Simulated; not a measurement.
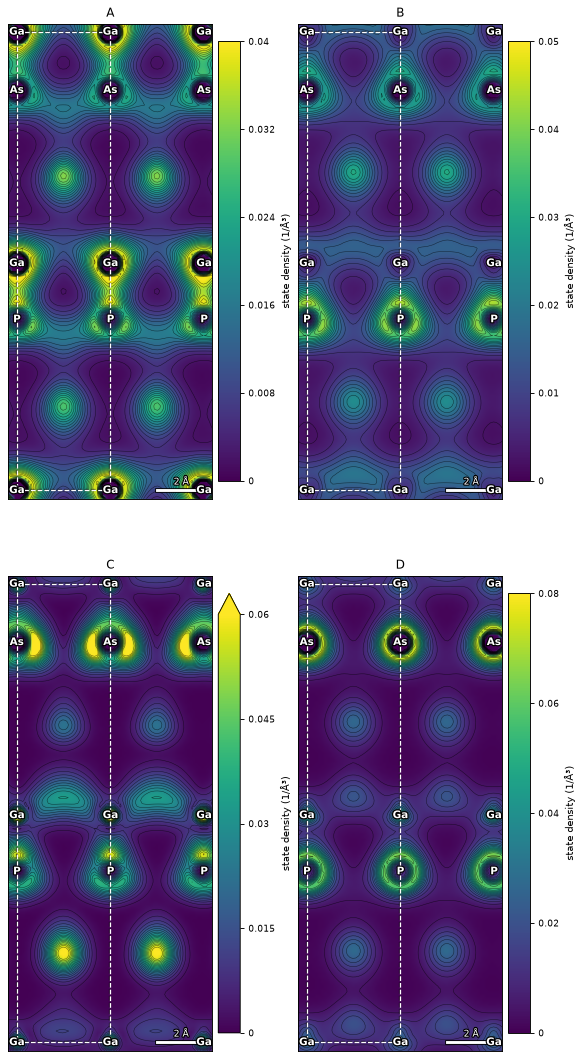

Ga$_{2}$AsP: densities of the states in four energy windows, on the (010) plane of the conventional cell.

Space group R3m. The cell comes from a database of computed structures, not from a measurement.

The calculation used DFT PBEsol, scalar-relativistic, plane waves, PAW.

In a PAW calculation such maps are meaningful between the atoms, not at the nuclei.

> The windows, about the valence-band maximum, are −12.7 to −9.8 eV, −6.9 to −4.6 eV, −4.6 to −2.3 eV and −0.6 to 0.0 eV. Which panel shows which?

Panel A: −6.9 to −4.6 eV, the lower third of the upper valence band, mainly Ga 4s (40 %), P 3p (25 %) and As 4p (20 %).
Panel B: −4.6 to −2.3 eV, the middle third of the upper valence band, mainly P 3p (35 %), Ga 4p (30 %) and As 4p (25 %).
Panel C: −0.6 to 0.0 eV, the top of the valence band, mainly As 4p (55 %), P 3p (25 %) and Ga 4p (20 %).
Panel D: −12.7 to −9.8 eV, a separate group of bands, mainly As 4s (30 %), P 3s (25 %) and Ga 4p (25 %).
The characters are Löwdin shares on a minimal set of atomic orbitals.

Of two timed runs behind this (inputs of 4 atoms), the shorter took 1.8 min of wall time and the longer 2.8 min, on 2 threads of Arm Neoverse N1. Launch command: `dft run input.yaml --threads 2 --pin off --max-ram 4096MiB --backend cpu --events-out ev --progress --plain --runs-dir out`. The hosts were shared with other jobs. The program was a development build.
